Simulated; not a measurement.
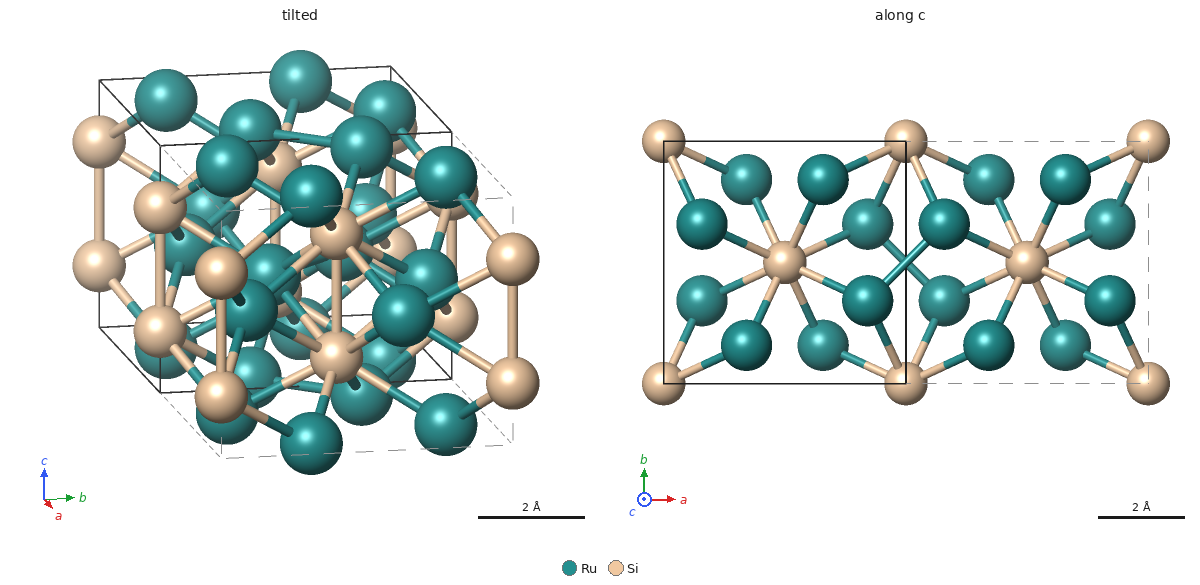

Structure drawing (ball-and-stick), viewed slightly off an axis and along the c axis. The solid frame is a single conventional unit cell within a 2×1×1 block.

Explain the picture.

The stoichiometry is SiRu2. The lattice is body-centred tetragonal and the space group I4/mcm (No. 140). Content of the cell: 4 Si, 8 Ru (Z = 4). About every Ru there are four Si and one Ru (about 2.5 Å to Si, 2.5 Å to Ru). Around each Si lie eight Ru and two Si (about 2.5 Å to Ru, 2.4 Å to Si). Some metal-metal contacts may not be counted. The bonds build a three-dimensional framework.

It goes back to a structure listed in the Materials Project, with elements exchanged, so it need not be a known form of the compound. Atoms and cell were optimised with the program, DFT PBEsol, scalar-relativistic, plane waves, PAW.

Time and hardware: the PBEsol cell relaxation behind this (6 atoms in its input) took 55 s (wall time) on one thread of Arm Neoverse V2, with a peak memory of 0.52 GiB. The host was shared, and the program was a development build.
